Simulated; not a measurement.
```
Al Ga N H
1.0
     0.00000    0.00000    5.14278
     6.34444    0.00000    0.00000
    -3.17222    5.49445    0.00000
Al Ga N H
4 4 8 1
Cartesian
  1.5859 2.7404 0.0078
  0.0000 5.4877 5.0113
  4.7586 2.7404 0.0078
  3.1722 5.4880 0.0078
  1.5157 0.9497 2.5051
  0.0000 3.5749 2.5051
  4.8288 0.9497 2.5051
  3.1722 3.6562 2.6013
  1.6255 0.8863 0.4898
  0.0000 3.7017 0.4898
  4.7189 0.8863 0.4898
  3.1722 3.6562 0.6286
  1.6320 2.7670 3.2843
  0.0000 5.4877 3.1122
  4.7125 2.7670 3.2843
  3.1723 5.4347 3.2843
  0.0000 1.8248 1.8624
```

All numbers below come from DFT PBE, scalar-relativistic, plane waves, PAW.

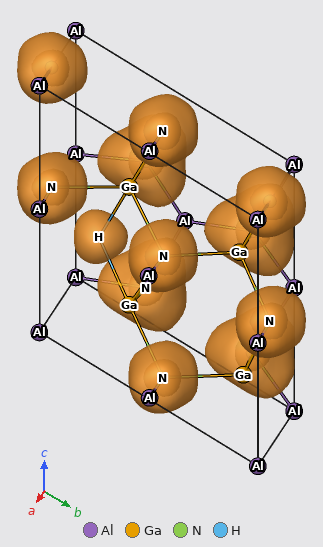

Al4Ga4HN8 (cell charge −1, with a compensating background) (cell with a defect). Isosurface of the ELF at 0.7 (orange), seen slightly off an axis. Only the valence region is drawn (cores and ρ < 0.01 e/Å³ removed). Sticks mark near contacts.

Core electrons are frozen (PAW), and the valence fields are smoothed inside the atomic spheres.

Where are the electrons localised?

Answer. The surface consists of one region around a hydrogen nucleus and eight regions on N in which the atom's valence shell and bonds are merged, counted in one cell of 17 atoms. Regions shared between cells count once. Profiles from the grid: Ga–H (1.86 Å): the ELF climbs to about 1 towards the hydrogen. Al–N (1.87 Å): the ELF peaks at about 0.90 between the atoms, as expected for a shared but strongly polarised pair.

Metal or insulator at this level of theory?

Answer. It is gapped, with a Kohn–Sham gap of 1.9 eV on the k-point mesh (the band edges may lie off the mesh, which would make the gap smaller).

The PBE relaxation behind this (17 atoms in its input) took 5.1 s of wall time on 4 threads of Intel Xeon 6975P-C (Granite Rapids), with a peak memory of 0.71 GiB. Launch command: `dft run input.yaml --threads 4 --pin off --max-ram 8192MiB --backend cpu --events-out ev --progress --plain --runs-dir out`. The host was shared, and the program was a development build.
